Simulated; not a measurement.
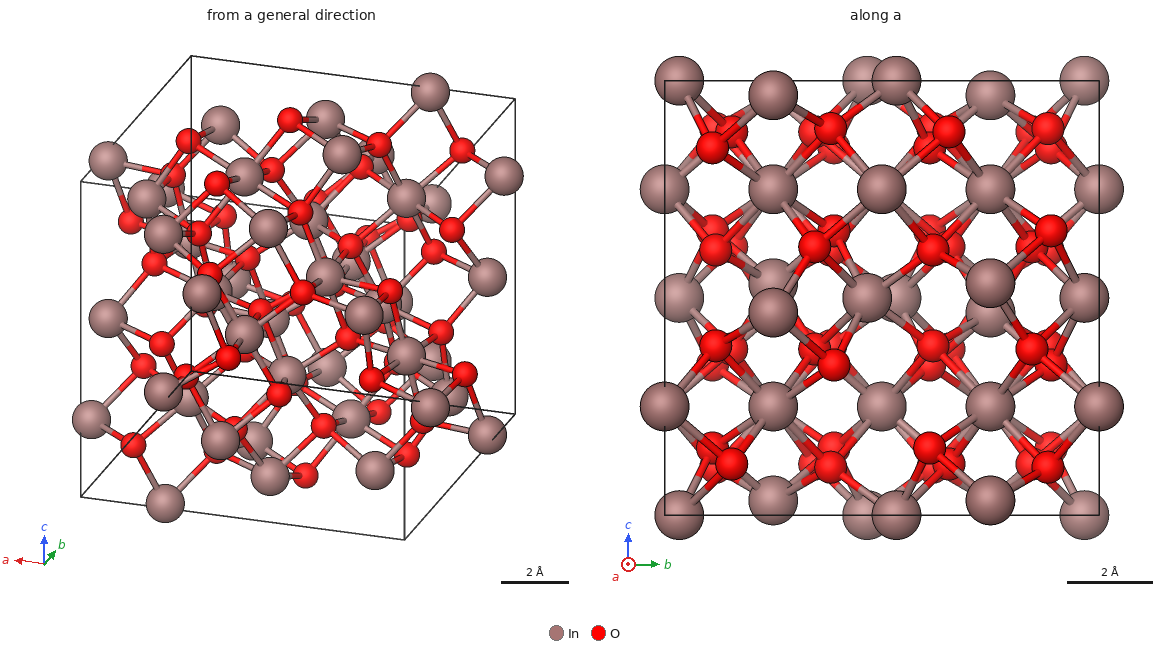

Crystal structure, ball-and-stick style, seen from a general direction and along the a axis. One conventional unit cell is framed, with atoms on its boundary repeated.

Edges and angles: a = 10.29 Å, b = 10.29 Å, c = 10.29 Å, α = 90.00°, β = 90.00°, γ = 90.00°.

The composition is In₂O₃.

> To which lattice type does it belong?

Body-centred cubic.

> What does the coordination shell of O look like?

Four In in a distorted tetrahedral arrangement at about 2.2 to 2.3 Å.

> Describe the environment of the In atoms.

Each In has six O at about 2.2 to 2.3 Å.

> What kind of network do the bonds form?

The bonds build a three-dimensional framework.

It goes back to a structure listed in the Materials Project. What is shown is the relaxed result from DFT PBE, scalar-relativistic, plane waves, PAW.

The PBE cell relaxation behind this (40 atoms in its input) took 4.9 min of wall time on one thread of Intel Xeon Platinum 8259CL (Skylake/Cascade Lake), with a peak memory of 1.4 GiB. The host was shared, and the program was a development build.
